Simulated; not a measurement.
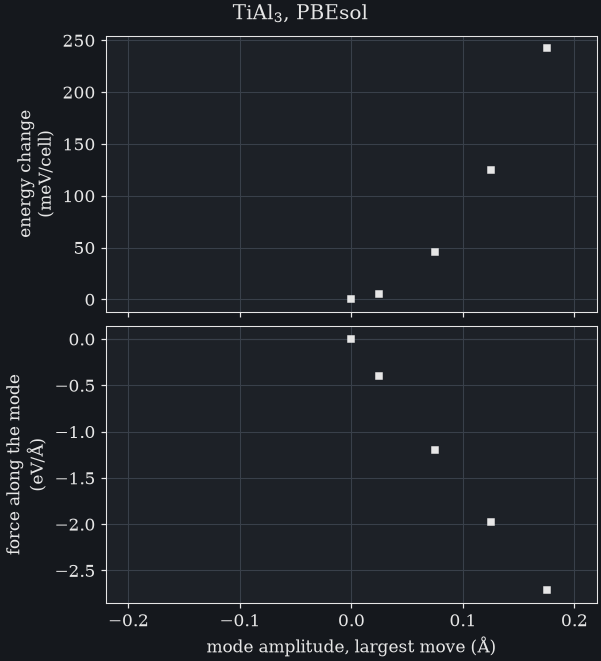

The plot gives the computed energy change and force along the mode against mode amplitude for TiAl₃, space group Pm-3m (No. 221).

Structure:
```xyz
8
Lattice="3.9483 0.0000 0.0000 0.0000 3.9483 0.0000 0.0000 0.0000 7.8967" Properties=species:S:1:pos:R:3 pbc="T T T"
Ti    0.0000    0.0000    0.0000
Ti    0.0000    0.0000    3.9483
Al    1.9742    1.9742    3.9483
Al    1.9742    1.9742    0.0000
Al    1.9742    0.0000    1.9742
Al    1.9742    0.0000    5.9225
Al    0.0000    1.9742    1.9742
Al    0.0000    1.9742    5.9225
```

Displacement pattern for amplitude 1 (x, y, z for each atom, in the order of the cell):
```csv
atom,x,y,z
Ti1,0.71,0.71,0.00
Ti2,-0.71,-0.71,0.00
Al3,-0.60,-0.60,0.00
Al4,0.60,0.60,0.00
Al5,0.00,0.00,0.00
Al6,0.00,0.00,0.00
Al7,0.00,0.00,0.00
Al8,0.00,0.00,0.00
```

How it was computed, with an electronic-structure code: a normal mode of the cell frozen into a crystal at growing amplitude, by plane-wave density functional theory with PAW datasets, free energies less that of the undisturbed cell; scalar-relativistic. Level: PBEsol, no spin polarisation.

wave cutoff 420 eV; k mesh 12×12×6; occupations Gaussian; smearing width 0.15 eV; k shift (0, 0, 0) (mesh steps); start relaxed.

The points at mode amplitude −0.15, −0.05, 0.1 and 0.2 follow from computed ones by symmetry.

The points at mode amplitude −0.200 Å, −0.150 Å, −0.100 Å, −0.050 Å, 0.050 Å, 0.100 Å, 0.150 Å and 0.200 Å are left out of the plot. What values does the calculation give there?

```tsv
mode amplitude, largest move (Å)	energy change (meV/cell)	force along the mode (eV/Å)
-0.200	314.6	3.06
-0.150	179.1	2.35
-0.100	80.2	1.59
-0.050	20.2	0.80
0.050	20.2	-0.80
0.100	80.2	-1.59
0.150	179.1	-2.35
0.200	314.6	-3.06
```

Timing: 9 of the runs behind this (PBEsol single point; inputs of 8 atoms) needed 9 to 20 s of wall time each (median 15 s), on 2 threads of Arm Neoverse V2. Launch command: `dft run input.yaml --threads 2 --pin off --max-ram 5120MiB --backend cpu --events-out ev --progress --plain --runs-dir out`. The hosts were shared, and the program was a development build.
